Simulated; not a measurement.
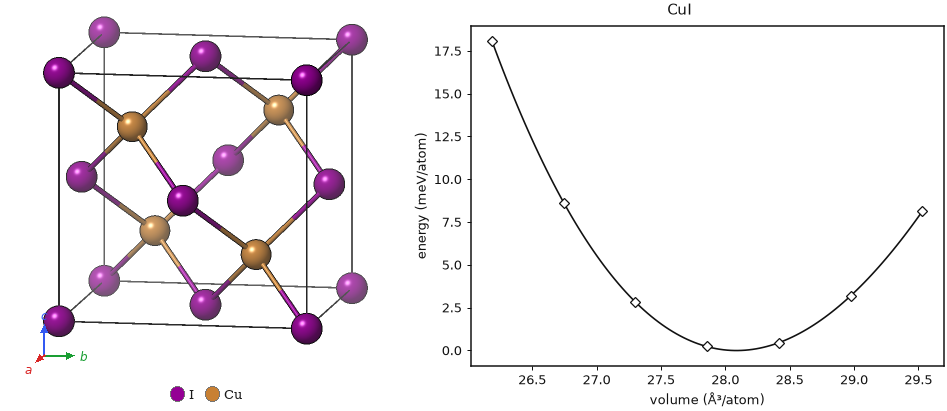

The figure shows the energy against volume for CuI, space group F-43m (No. 216). The conventional cell is drawn beside the plot.

The given structure:
```xyz
2
Lattice="0.0000 3.0315 3.0315 3.0315 0.0000 3.0315 3.0315 3.0315 0.0000" Properties=species:S:1:pos:R:3 pbc="T T T"
I     0.0000    0.0000    0.0000
Cu    4.5473    4.5473    4.5473
```

How it was computed, with an electronic-structure code: all-electron LAPW DFT, no spin polarisation; energies at scaled volumes of the given cell, shape and fractions fixed, counted from the fit's minimum, third-order Birch-Murnaghan fit. Level: PBE.

| setting | value |
| --- | --- |
| k mesh | 8×8×8 |
| occupations | Fermi–Dirac |
| smearing width | 0.05 eV |
| potentials | all electron LAPW, scalar relativistic |
| program settings | basis error eV/atom 0.0005 |

From this curve and the settings, what does the calculation give for the pressure at the same points?

The pressure falls from 3.28 GPa at volume 26.19 Å³/atom to −1.71 GPa at 29.53 Å³/atom, and changes sign near 28.09 Å³/atom.

```csv
volume (Å³/atom),pressure (GPa)
26.19,3.28
26.75,2.17
27.30,1.19
27.86,0.32
28.42,-0.44
28.97,-1.12
29.53,-1.71
```

Timing: the PBE equation of state behind this (2 atoms in its input) took 2.7 min on one thread of Arm Neoverse V1. The host was shared with other jobs. The program was a development build.
